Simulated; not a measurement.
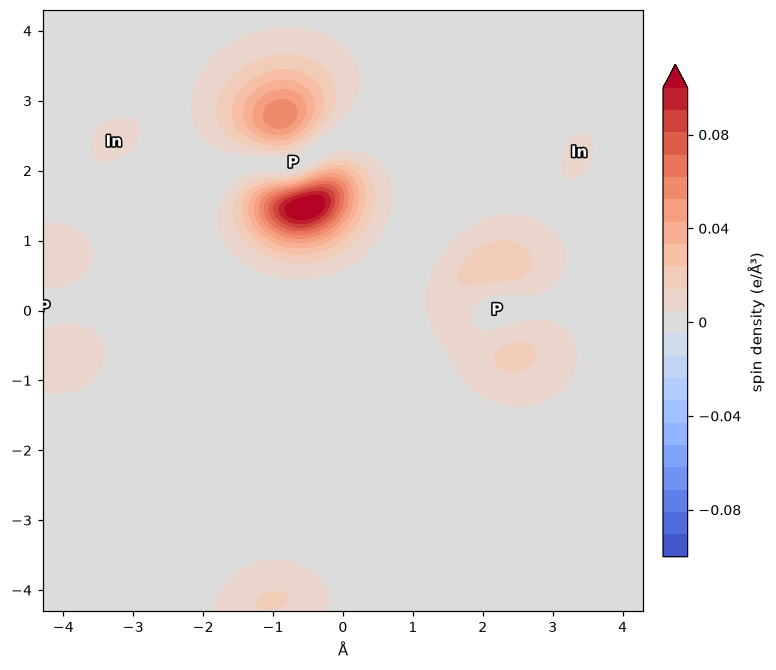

An indium vacancy in InP (48-site supercell, charge −1 at the neutral defect's positions). Spin density (up less down): a map on a plane through the defect site (centre) and two of its neighbours; periodic copies of the defect may show near the edges.

Host space group P6_3mc; k mesh 1×1×1 (Γ alone, too coarse to place levels well against the band edges), Gaussian smearing of 0.05 eV; spin-polarised; the charge is compensated by a uniform background, with no correction for the cell's size. The host cell comes from a database of computed structures, not from a measurement. The defect started at one place with small seeded moments; other sites and spin states weren't tried.

These are results of DFT PBE, scalar-relativistic, plane waves, PAW, not measurements.

In a PAW calculation such maps are meaningful between the atoms, not at the nuclei.

How large is the moment, and where does it sit?

Answer. The supercell carries 2.0 μB.
- The unpaired spin is partly localised: about 30 % of it stands above the even share that like atoms far from the site hold, and about 40 % lies on the four atoms within 2.3 Å of the site, out of 47.
- Shares are sums over atomic cells sized by the Bader volumes.

Time and hardware: 3 timed runs behind this (inputs of 47 to 48 atoms) took 2.2 to 56 s of wall time each, on 8 threads of Intel Xeon 6975P-C (Granite Rapids). Launch command: `dft run input.yaml --threads 8 --pin off --max-ram 16384MiB --backend cpu --events-out ev --progress --plain --runs-dir out`. The machines were shared, and the program was a development build.
